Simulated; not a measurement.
# TaPbSe2: structure and electronic properties, part 2 of 4

The task, for TaPbSe2: find the equilibrium cell, see whether it has a gap, which orbitals make up the states near it and how charge is shared and compare with the cell as listed.

DFT PBE, scalar-relativistic, plane waves, PAW. Earlier steps stand in the parts before.

## (4) Relaxing cell and atoms

Input file input.yaml:

```yaml
crystal:
  lattice:
    - [3.4789974667, 0.0, 0.0]
    - [-1.7394987333, 3.0129001858, 0.0]
    - [0.0, 0.0, 9.5401594501]
  atoms:
    - { symbol: Ta, position: [0.0, 0.0, 0.5] }
    - { symbol: Pb, position: [0.6666666667, 0.3333333333, 0.0] }
    - { symbol: Se, position: [0.6666666667, 0.3333333333, 0.3261013413] }
    - { symbol: Se, position: [0.6666666667, 0.3333333333, 0.6738986587] }
basis:
  ecutwfc: 420
kpoints:
  mp_grid: { grid: [15, 15, 6] }
hamiltonian:
  xc: pbe
scf:
  occupations: { method: gaussian, width: 0.1 }
output:
  forces: true
  stress: true
  eigenvalues: true
relax:
  adjacent_minimum: "off"
  f_tol: 0.005
  max_steps: 80
  cell: { stress_tol: 0.05 }
```

Started as:

```
> dft run input.yaml --threads 1 --pin off --max-ram 2560MiB --backend cpu --events-out ev --progress --plain --runs-dir out
```

The program printed:

```text
Warning: RAYON_NUM_THREADS=1 ignored (pool sized by the plan → 1); use --threads N
Engine: dft, x86_64-unknown-linux-gnu
Pseudopotentials: kind: paw
Pseudopotential: Ta, paw, valence charge 13, recommended cutoff 420 eV (normal), Ta.paw
Pseudopotential: Pb, paw, valence charge 14, recommended cutoff 420 eV (normal), Pb.paw
Pseudopotential: Se, paw, valence charge 16, recommended cutoff 420 eV (normal), Se.paw
Functional definition: PBE
  parameter kappa = 0.804
  parameter beta = 0.06672455060314922
  exchange = pbe_x(kappa = kappa, mu = beta*pi^2/3)
  correlation = pbe_c(beta = beta)
Crystal: 4 atoms, lattice volume = 99.999 Å³
Basis set: ecut = 420 eV, 1921 PW (Γ), exchange–correlation on 48×48×128 points (8 copies of the dense FFT grid, shifted against one another)
Bands: 36, of which v1, the nominal top of the filled ones, is band 30 counted from 1 (29 counted from 0)
Symmetry: 12 space group operations
Space group: P-6m2 (ITA 187), of the structure as read, at distance tolerance 4.6e-5 Å
k-points: 108 of 1350 (time reversal used)
Non-local potential: Ta, projectors of the file, l = 0: 3, l = 1: 2, l = 2: 2, l = 3: 1
Non-local potential: Pb, projectors of the file, l = 0: 2, l = 1: 2, l = 2: 2, l = 3: 2
Non-local potential: Se, projectors of the file, l = 0: 2, l = 1: 2, l = 2: 3, l = 3: 1
PAW form: soft (Blöchl's): semilocal exchange-correlation on the pseudo side does not see the compensation charge
PAW one-centre angular grid: Ta, 590 points (default); XC on 64 Gauss nodes
PAW one-centre angular grid: Pb, 590 points (default); XC on 64 Gauss nodes
PAW one-centre angular grid: Se, 590 points (default); XC on 64 Gauss nodes
Initial density: superposition of atomic densities (neutral atoms: chi_scale 0, normalization atom), corrected by the library's trained network
Initial wavefunctions: pseudopotential atomic-orbital guess
Functional: x = pbe(κ = 0.804, μ = 0.2195149727645171), c = pbe(β = 0.06672455060314922)
SCF iter   1: F=—  HF=-32779.472487 eV  |F-HF|=—  |Δ(HF+E_count)|=         —  Δρ=3.01e-3  dr2=2.81e-2  ethr=1.77e-3  ⟨swp⟩=6.4  Hψ=15345  notcnv=0
preconditioner: auto → LDOS  [metal: Δε(μ)=0.034 eV  Ē_g=12.153 eV  σ=0.100 eV  W_gap=0.19  n_scr=36 (ndim 8)  ℏωp=20.7 eV  f_vac=0.032  D(μ)=1.60/eV (n_scr^D=4)  β→1.0]
SCF iter   2: F=—  HF=-32779.474544 eV  |F-HF|=—  |Δ(HF+E_count)|=   2.06e-3  Δρ=6.73e-4  dr2=6.67e-4  ethr=4.76e-5  ⟨swp⟩=1.9  Hψ=5219  notcnv=0  defer=1
SCF iter   3: F=—  HF=-32779.474558 eV  |F-HF|=—  |Δ(HF+E_count)|=   1.36e-5  Δρ=4.15e-4  dr2=4.43e-4  ethr=1.13e-6  ⟨swp⟩=2.0  Hψ=6826  notcnv=0  defer=1
SCF iter   4: F=—  HF=-32779.474462 eV  |F-HF|=—  |Δ(HF+E_count)|=   9.63e-5  Δρ=6.95e-5  dr2=9.75e-6  ethr=7.51e-7  ⟨swp⟩=2.3  Hψ=5553  notcnv=0  defer=1
SCF iter   5: F=—  HF=-32779.474450 eV  |F-HF|=—  |Δ(HF+E_count)|=   1.11e-5  Δρ=1.53e-5  dr2=1.60e-7  ethr=1.65e-8  ⟨swp⟩=2.0  Hψ=4703  notcnv=0  defer=1
SCF iter   6: F=-32779.474451 eV  HF=-32779.474451 eV  |F-HF|=3.23e-9  |Δ(HF+E_count)|=   1.38e-7  Δρ=4.11e-6  dr2=1.30e-8  ethr=1.69e-10  ⟨swp⟩=8.9  Hψ=17005  notcnv=0
SCF 1 converged in 6 iterations: F = -32779.474451 eV  dr2 = 1.30e-8
relax step   1: F+E_penalty+E_count = -32779.47445058 eV  Δ(F+E_penalty+E_count) = +0.000e0 eV  max|allowed force component| = 4.556e-2 eV/Å  Δτ_max = 0.0000 Å  P = -0.021 GPa  Ω = 99.999 Å³  (6 SCF iters, dr2 threshold 1.00e-7 eV, accepted)
Crystal: 4 atoms, lattice volume = 99.891 Å³
Basis set: ecut = 420 eV, 1933 PW (Γ), exchange–correlation on 48×48×128 points (8 copies of the dense FFT grid, shifted against one another)
Initial density: handed on by an earlier stage of this run
Initial wavefunctions: those handed on with the density
iter 1 solved again at ethr=4.58e-7 eV; its pass at ethr=3.10e-3 eV (dr2=2.71e-4 eV) is discarded
SCF iter   1: F=—  HF=-32779.475504 eV  |F-HF|=—  |Δ(HF+E_count)|=         —  Δρ=5.34e-4  dr2=2.39e-4  ethr=4.58e-7  ⟨swp⟩=3.0  Hψ=19370  notcnv=0
preconditioner: auto → LDOS  [metal: Δε(μ)=0.026 eV  Ē_g=12.173 eV  σ=0.100 eV  W_gap=0.14  n_scr=36 (ndim 8)  ℏωp=20.7 eV  f_vac=0.034  D(μ)=1.58/eV (n_scr^D=4)  β→1.0]
SCF iter   2: F=—  HF=-32779.475459 eV  |F-HF|=—  |Δ(HF+E_count)|=   4.44e-5  Δρ=2.13e-4  dr2=6.21e-5  ethr=4.05e-7  ⟨swp⟩=2.0  Hψ=6966  notcnv=0
SCF iter   3: F=—  HF=-32779.475442 eV  |F-HF|=—  |Δ(HF+E_count)|=   1.72e-5  Δρ=4.11e-5  dr2=7.92e-6  ethr=1.05e-7  ⟨swp⟩=2.0  Hψ=6945  notcnv=0
SCF iter   4: F=-32779.475441 eV  HF=-32779.475441 eV  |F-HF|=1.59e-8  |Δ(HF+E_count)|=   1.13e-6  Δρ=8.91e-6  dr2=6.98e-8  ethr=6.78e-10  ⟨swp⟩=4.1  Hψ=17424  notcnv=0
SCF 2 converged in 4 iterations: F = -32779.475441 eV  dr2 = 6.98e-8
relax step   2: F+E_penalty+E_count = -32779.47544094 eV  Δ(F+E_penalty+E_count) = -9.904e-4 eV  max|allowed force component| = 1.215e-2 eV/Å  Δτ_max = 0.0071 Å  P = -0.121 GPa  Ω = 99.891 Å³  energy of the carried Pulay correction = +1.600e-5 eV  (4 SCF iters, dr2 threshold 4.00e-7 eV, accepted)
Crystal: 4 atoms, lattice volume = 99.696 Å³
iter 1 solved again at ethr=1.45e-6 eV; its pass at ethr=3.10e-3 eV (dr2=8.57e-4 eV) is discarded
SCF iter   1: F=—  HF=-32779.475639 eV  |F-HF|=—  |Δ(HF+E_count)|=         —  Δρ=2.97e-4  dr2=8.74e-4  ethr=1.45e-6  ⟨swp⟩=2.9  Hψ=16993  notcnv=0
preconditioner: auto → LDOS  [metal: Δε(μ)=0.026 eV  Ē_g=12.176 eV  σ=0.100 eV  W_gap=0.15  n_scr=36 (ndim 8)  ℏωp=20.7 eV  f_vac=0.033  D(μ)=1.58/eV (n_scr^D=4)  β→1.0]
SCF iter   2: F=—  HF=-32779.475608 eV  |F-HF|=—  |Δ(HF+E_count)|=   3.18e-5  Δρ=2.61e-4  dr2=4.26e-4  ethr=1.45e-6  ⟨swp⟩=2.0  Hψ=4670  notcnv=0
SCF iter   3: F=—  HF=-32779.475557 eV  |F-HF|=—  |Δ(HF+E_count)|=   5.08e-5  Δρ=3.99e-5  dr2=2.40e-6  ethr=7.23e-7  ⟨swp⟩=2.0  Hψ=4580  notcnv=0
SCF iter   4: F=—  HF=-32779.475550 eV  |F-HF|=—  |Δ(HF+E_count)|=   6.91e-6  Δρ=1.35e-5  dr2=2.13e-7  ethr=4.06e-9  ⟨swp⟩=2.0  Hψ=6625  notcnv=0
SCF iter   5: F=-32779.475550 eV  HF=-32779.475550 eV  |F-HF|=1.13e-9  |Δ(HF+E_count)|=   5.05e-8  Δρ=3.37e-6  dr2=8.63e-9  ethr=1.10e-10  ⟨swp⟩=5.8  Hψ=16348  notcnv=0
SCF 3 converged in 5 iterations: F = -32779.475550 eV  dr2 = 8.63e-9
relax step   3: F+E_penalty+E_count = -32779.47554985 eV  Δ(F+E_penalty+E_count) = -1.089e-4 eV  max|allowed force component| = 5.030e-3 eV/Å  Δτ_max = 0.0006 Å  P = +0.014 GPa  Ω = 99.696 Å³  energy of the carried Pulay correction = +4.477e-5 eV  (5 SCF iters, dr2 threshold 6.52e-8 eV, accepted)
Crystal: 4 atoms, lattice volume = 99.739 Å³
iter 1 solved again at ethr=8.67e-8 eV; its pass at ethr=3.10e-3 eV (dr2=5.12e-5 eV) is discarded
SCF iter   1: F=—  HF=-32779.475559 eV  |F-HF|=—  |Δ(HF+E_count)|=         —  Δρ=7.62e-5  dr2=5.18e-5  ethr=8.67e-8  ⟨swp⟩=2.0  Hψ=15323  notcnv=0
preconditioner: auto → LDOS  [metal: Δε(μ)=0.024 eV  Ē_g=12.180 eV  σ=0.100 eV  W_gap=0.14  n_scr=36 (ndim 8)  ℏωp=20.7 eV  f_vac=0.034  D(μ)=1.59/eV (n_scr^D=4)  β→1.0]
SCF iter   2: F=—  HF=-32779.475550 eV  |F-HF|=—  |Δ(HF+E_count)|=   8.45e-6  Δρ=6.58e-5  dr2=2.66e-5  ethr=8.67e-8  ⟨swp⟩=2.0  Hψ=4697  notcnv=0
SCF iter   3: F=—  HF=-32779.475547 eV  |F-HF|=—  |Δ(HF+E_count)|=   3.73e-6  Δρ=9.30e-6  dr2=4.00e-7  ethr=4.51e-8  ⟨swp⟩=2.0  Hψ=4690  notcnv=0
SCF iter   4: F=—  HF=-32779.475549 eV  |F-HF|=—  |Δ(HF+E_count)|=   1.86e-6  Δρ=2.20e-6  dr2=7.16e-9  ethr=6.77e-10  ⟨swp⟩=2.0  Hψ=5559  notcnv=0
SCF iter   5: F=-32779.475549 eV  HF=-32779.475549 eV  |F-HF|=7.28e-12  |Δ(HF+E_count)|=  8.00e-11  Δρ=6.30e-7  dr2=3.52e-10  ethr=2.68e-12  ⟨swp⟩=4.3  Hψ=13421  notcnv=0
SCF 4 converged in 5 iterations: F = -32779.475549 eV  dr2 = 3.52e-10
relax step   4: F+E_penalty+E_count = -32779.47554857 eV  Δ(F+E_penalty+E_count) = +1.279e-6 eV  max|allowed force component| = 3.025e-3 eV/Å  Δτ_max = 0.0008 Å  P = +0.007 GPa  Ω = 99.739 Å³  energy of the carried Pulay correction = +3.840e-5 eV  (5 SCF iters, dr2 threshold 1.58e-9 eV, accepted)
Initial wavefunctions: pseudopotential atomic-orbital guess (no wavefunctions were taken with the density)
iter 1 solved again at ethr=8.66e-8 eV; its pass at ethr=3.10e-3 eV (dr2=5.11e-5 eV) is discarded
SCF iter   1: F=—  HF=-32779.475515 eV  |F-HF|=—  |Δ(HF+E_count)|=         —  Δρ=5.80e-6  dr2=5.06e-9  ethr=8.66e-8  ⟨swp⟩=3.4  Hψ=25080  notcnv=0
eigensolver tolerance schedule: the retry pair's looser diagonalisation over-reported the residual by 10091.81 of it (diagonalisation noise at 0.39 of the residual, at the tolerance the schedule requests for it); recorded, not acted on — ethr = c·dr2/N_el stays at c = 1.0e-1
preconditioner: auto → LDOS  [metal: Δε(μ)=0.025 eV  Ē_g=12.179 eV  σ=0.100 eV  W_gap=0.14  n_scr=36 (ndim 8)  ℏωp=20.7 eV  f_vac=0.034  D(μ)=1.58/eV (n_scr^D=4)  β→1.0]
SCF iter   2: F=—  HF=-32779.475508 eV  |F-HF|=—  |Δ(HF+E_count)|=   6.20e-6  Δρ=9.89e-7  dr2=1.17e-9  ethr=8.58e-12  ⟨swp⟩=3.1  Hψ=8506  notcnv=0
SCF iter   3: F=—  HF=-32779.475508 eV  |F-HF|=—  |Δ(HF+E_count)|=  4.51e-10  Δρ=3.56e-7  dr2=2.83e-10  ethr=1.98e-12  ⟨swp⟩=2.0  Hψ=6964  notcnv=0
SCF iter   4: F=-32779.475508 eV  HF=-32779.475508 eV  |F-HF|=1.46e-11  |Δ(HF+E_count)|=  2.18e-11  Δρ=1.10e-7  dr2=1.14e-11  ethr=1.00e-12  ⟨swp⟩=4.4  Hψ=17662  notcnv=0
SCF 5 converged in 4 iterations: F = -32779.475508 eV  dr2 = 1.14e-11
relax step   5: F+E_penalty+E_count = -32779.47550844 eV  Δ(F+E_penalty+E_count) = +4.013e-5 eV  max|allowed force component| = 3.044e-3 eV/Å  Δτ_max = 0.0000 Å  P = +0.007 GPa  Ω = 99.739 Å³  stress off target by 1.36e-2 GPa  SCF on the basis re-selected at this cell (its energy is not comparable with the rows above)  (4 SCF iters)
basis re-selected at this cell: Δ(F+E_penalty+E_count) = +4.013e-5 eV, ΔP = -0.000 GPa vs the last step (what re-selecting the basis moved, of the pressure what is left beyond the Pulay correction that the steps carried, after the strain that the cell walked since its last selection, with what the two solves' SCF thresholds leave and, on support functions, any second-order correction that the steps lacked; it is no measure of the basis error at this ecutwfc). This SCF's stress stands 1.36e-2 GPa from its target on what of the cell is left free (relax.cell.stress_tol is 5.00e-2 GPa) and its largest allowed force component is 3.04e-3 eV/Å (relax.f_tol is 5.00e-3 eV/Å): within both
SCF converged after 4 iterations
Free energy (F): -32779.475508 eV
Harris-Foulkes:  -32779.475508 eV  (|F-HF|=1.46e-11)
Internal energy: -32779.467592 eV  (E = F + TS)
E sigma→0 (E₀):  -32779.471550 eV
Entropy (-TS):   -0.007916 eV (-1.979 meV/atom)
Fermi energy:    10.901657 eV
--- Per-component energies (eV) ---
  E_band       = -940.265415
  E_kinetic    = 892.237062
  E_local      = -7746.118641  (includes V_loc(G=0)·N_el)
  E_nonlocal   = -827.681236
  E_hartree    = 3642.155432
  E_xc         = -648.281282
  E_vxc        = -533.777024  (∫ρ·V_xc dr)
  E_paw        = -22624.436883  (= ΣΔE_a)
  E_vpaw       = -9.235567  (= ΣTr[D̂ρ^β])
  E_aug_tail   = -0.000859  (compensation charges beyond the density's cutoff)
  E_ewald      = -5467.341184
  E_smearing   = -0.007916  (= −TS)
  E_closure    = 0.000000  (closes the sum)
  Σ components = -32779.475508   (vs F -32779.475508, Δ=0.00e0)
--- Forces (eV/Å), atoms counted from 1 ---
  atom   1  Ta    -0.00000000    -0.00000000     0.00000000
  atom   2  Pb    -0.00000000    -0.00000000     0.00000000
  atom   3  Se    -0.00000000    -0.00000000    -0.00304354
  atom   4  Se    -0.00000000    -0.00000000     0.00304354
  max |Σ_I F_I| component: 1.74e-16 eV/Å
--- Stress (GPa, compression-positive) ---
        0.003324       0.000000      -0.000000
        0.000000       0.003324      -0.000000
       -0.000000      -0.000000       0.013645
  P = ⅓ Tr σ = 0.0068 GPa (0.068 kbar)
--- Band table (eV; the first three rows and the last of 108) ---
  k-point 0: bands = ["-57.2857", "-36.8100", "-36.8084", "-36.8084", "-36.8078", "-36.8073", "-36.8073", "-36.7885", "-36.7885", "-36.7883", "-36.7883", "-23.7973", "-23.7250", "-23.7250", "-6.2941", "-6.1692", "-6.1692", "-6.0686", "-6.0686", "-3.6518", "-2.5333", "0.6612", "5.2398", "7.1504", "8.5664", "8.5664", "9.5624", "9.5624", "11.4545", "12.8109", "13.6810", "13.6810", "13.7047", "13.7047", "14.8702", "17.5734"]
  k-point 1: bands = ["-57.2857", "-36.8100", "-36.8084", "-36.8084", "-36.8078", "-36.8073", "-36.8073", "-36.7885", "-36.7885", "-36.7883", "-36.7883", "-23.7973", "-23.7250", "-23.7250", "-6.2936", "-6.1692", "-6.1692", "-6.0686", "-6.0686", "-3.6495", "-2.5456", "0.7040", "4.9983", "7.5378", "8.5673", "8.5673", "9.5605", "9.5605", "11.1506", "12.7653", "13.6677", "13.6677", "13.7227", "13.7227", "15.0398", "17.5348"]
  k-point 2: bands = ["-57.2857", "-36.8100", "-36.8084", "-36.8084", "-36.8078", "-36.8073", "-36.8073", "-36.7885", "-36.7885", "-36.7883", "-36.7883", "-23.7973", "-23.7250", "-23.7250", "-6.2927", "-6.1692", "-6.1692", "-6.0686", "-6.0686", "-3.6448", "-2.5699", "0.7932", "4.6311", "8.3501", "8.5692", "8.5692", "9.5567", "9.5567", "10.4052", "12.7160", "13.6550", "13.6550", "13.7449", "13.7449", "15.3147", "17.4674"]
  k-point 107: bands = ["-57.2777", "-36.8091", "-36.8090", "-36.8085", "-36.8079", "-36.8078", "-36.8066", "-36.7874", "-36.7872", "-36.7872", "-36.7871", "-23.8698", "-23.8427", "-23.7518", "-6.1585", "-6.1585", "-6.1210", "-6.0579", "-6.0578", "-1.9693", "-1.7621", "3.8853", "5.8866", "5.8943", "6.4918", "6.6950", "7.4872", "8.9366", "9.7406", "9.9863", "11.2886", "12.7509", "13.1234", "14.4304", "15.5872", "15.8700"]
--- Relaxed structure (4 steps of the walk, 4 accepted, 1 SCFs on fresh bases) ---
  F+E_penalty+E_count = -32779.47550844 eV   max|allowed force component| = 3.044e-3 eV/Å   (the final SCF, on the basis selected at the relaxed cell)
  cell:  # Å, volume = 99.7394 Å³
    - [3.4826914280240038, -2.8898142711142464e-11, -1.2029526191519723e-34]
    - [-1.7413457139869752, 3.0160992502255404, 8.098338151139231e-35]
    - [-3.298754859000744e-34, 6.597509718001487e-35, 9.495239917397207]
  atoms:
    - { symbol: Ta, position: [-3.469446951953613e-17, 1.4329359396331852e-33, 0.4999999999999999] }
    - { symbol: Pb, position: [0.6666666666666665, 0.33333333333333326, 0.0] }
    - { symbol: Se, position: [0.6666666666666665, 0.33333333333333326, 0.32538245252577913] }
    - { symbol: Se, position: [0.6666666666666665, 0.33333333333333326, 0.6746175474742206] }
```

Run time: 3.6 min. Hardware: 1 thread of Intel Xeon Platinum 8175M at 2.50GHz (Skylake/Cascade Lake), shared host; peak memory 0.72 GiB.

The steps of the relaxation:

```
step  E - E(step 1) (eV/cell)  largest force component (eV/Å)  pressure (GPa)  volume (Å³)
   1                   0.0000                          0.0456           -0.02       100.00
   2                  -0.0010                          0.0121           -0.12        99.89
   3                  -0.0011                          0.0050            0.01        99.70
   4                  -0.0011                          0.0030            0.01        99.74
   5                  -0.0011                          0.0030            0.01        99.74
```

Step 1 is the start. Step 5 repeats the geometry before it on a plane-wave basis chosen anew for that cell, so its energy need not be comparable with the rows above.

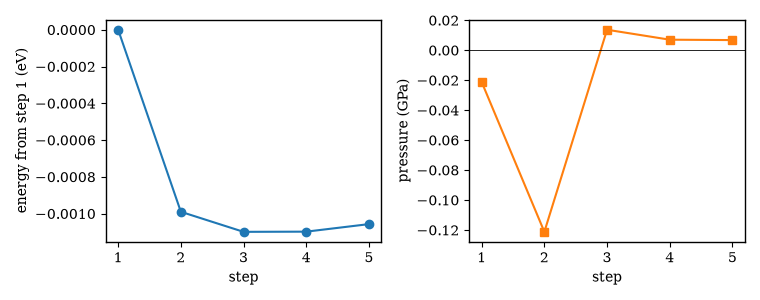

Energy and pressure along the relaxation.

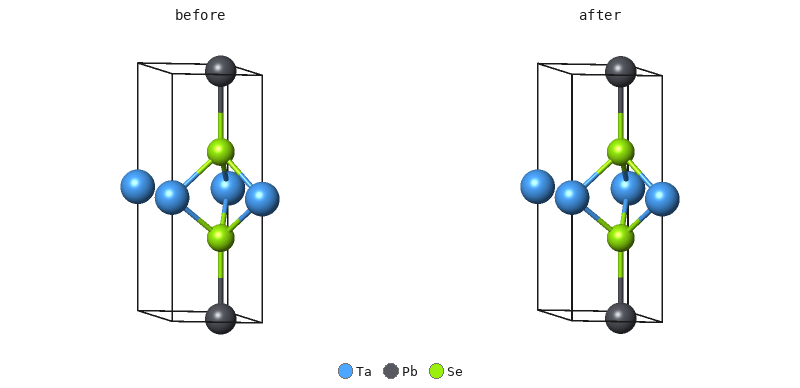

The structure before (left) and after (right) the relaxation, drawn at the same scale. The change is too small to see at this scale.

|  | before | after | change |
| --- | --- | --- | --- |
| a (Å) | 3.479 | 3.483 | +0.1 % |
| b (Å) | 3.479 | 3.483 | +0.1 % |
| c (Å) | 9.540 | 9.495 | -0.5 % |
| volume (Å³/atom) | 25.00 | 24.93 | -0.3 % |
| shortest distance (Å) | 2.605 | 2.606 | 0.0 % |
| space group (0.01 Å) | P-6m2 | P-6m2 | same |

The run keeps the 12 symmetry operations of the start, so it could not have lowered the symmetry.

(Continued in part 3 of 4.)
